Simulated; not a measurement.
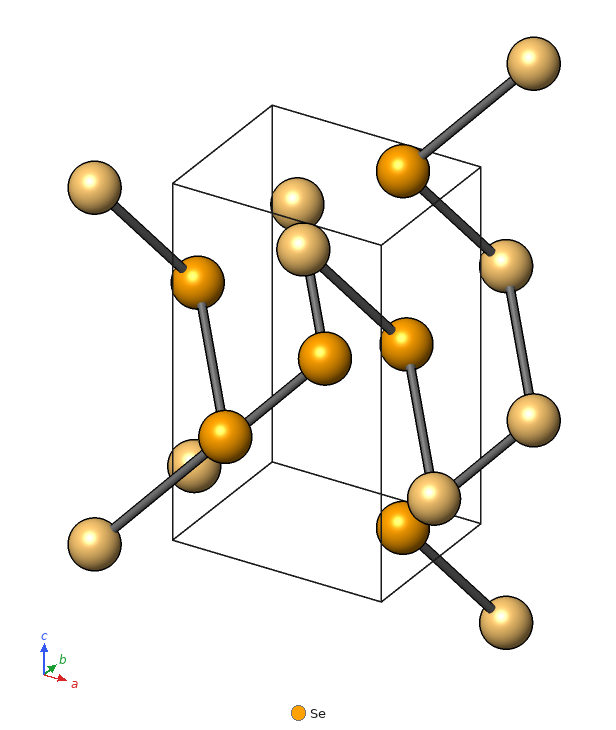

Shown here is a ball-and-stick view of the crystal, taken slightly off an axis. The frame is the conventional unit cell; atoms at its boundary are shown with their periodic copies. The first bonded neighbours in the surrounding cells are also shown, in fainter colours.

Se, space group P3_121 (No. 152), a = 4.070 Å, b = 4.070 Å, c = 4.779 Å, α = 90.00°, β = 90.00°, γ = 120.00°. It goes back to a structure listed in the Materials Project. The cell was then strained or its atoms displaced on purpose. The program was used for an electronic-structure calculation on it.

This one geometry was computed with an electronic-structure code (DFT, plane waves, PAW) at three levels of theory: PBE, HSE06 and r2SCAN.

### Which level gives the highest pressure at this volume, and what does that say about its equilibrium volume?

Highest: PBE (8.5 GPa), which points to the largest equilibrium volume. Lowest, with the smallest volume: HSE06 (6.0 GPa). Levels within 0.5 GPa of each other can't be told apart.

### How does the band gap change with the level of theory?

PBE: a gap of 0.32 eV, indirect; r2SCAN: a gap of 0.52 eV, indirect; HSE06: a gap of 0.92 eV, indirect.

### Collect the results in a table.

| level | cutoff (eV) | k-mesh of the run's cell | gap (eV) | pressure (GPa) |
| --- | --- | --- | --- | --- |
| PBE | 420 | 12×12×6 | 0.32 | 8.5 |
| HSE06 | 420 | 6×6×4 | 0.92 | 6.0 |
| r2SCAN | 500 | 12×12×6 | 0.52 | 7.2 |

Gaps are taken on the k-mesh, the band path or extra points of each run.

Wall-clock times with 3 atoms in the input: PBE single point, 3.5 s; r2SCAN single point, 7.1 s; HSE06 single point, 57 s. They ran on 4 threads of Intel Xeon Platinum 8488C (Sapphire Rapids). Launch command: `dft run input.yaml --threads 4 --pin off --max-ram 4608MiB --backend cpu --events-out ev --progress --plain --runs-dir out`. This isn't a like-for-like benchmark. The hosts were shared, so the times are rough. The program was a development build.
